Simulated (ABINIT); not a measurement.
System: HfPd (space group Pm-3m).

How it was computed, with ABINIT 10.8.3: plane-wave DFT, no spin polarisation; energies at scaled volumes of the given cell, shape and fractions fixed, counted from the fit's minimum, third-order Birch-Murnaghan fit. All runs: no spin polarisation.

```
       setting             value
        k mesh             8×8×8
   occupations       Fermi–Dirac
smearing width           0.05 eV
    potentials  JTH PAW PBE v2.0
   wave cutoff          598.7 eV
```

Describe the result: the energy against volume, with one curve for each functional. The cases: PBE; revPBE + D3.

The fitted equilibrium volumes, smallest first, are revPBE + D3 17.980, PBE 18.438 Å³/atom. The fitted bulk moduli, smallest first, are revPBE + D3 146.2, PBE 151.5 GPa.

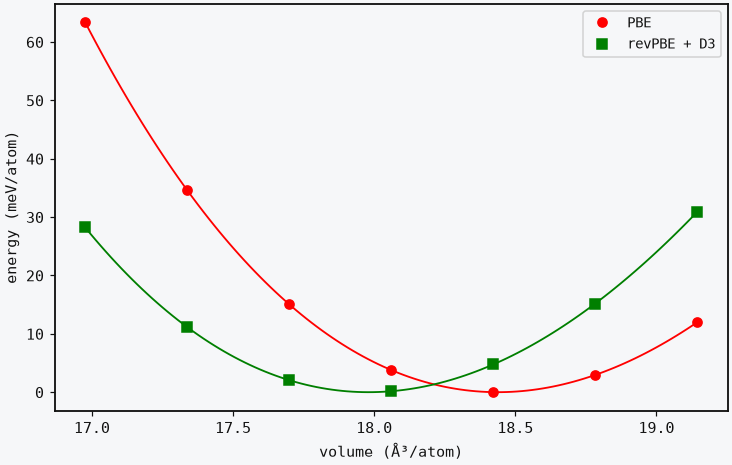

Caveats: pressures at fixed basis lie under the slope of the energies.

Wall-clock times with 2 atoms in the input: PBE equation of state, 6.1 min; revPBE+D3 equation of state, 6.7 min. They ran on one thread of Arm Neoverse V1. Launch command: `abinit run.abi > log 2>&1`. This isn't a like-for-like benchmark. The hosts were shared with other jobs.
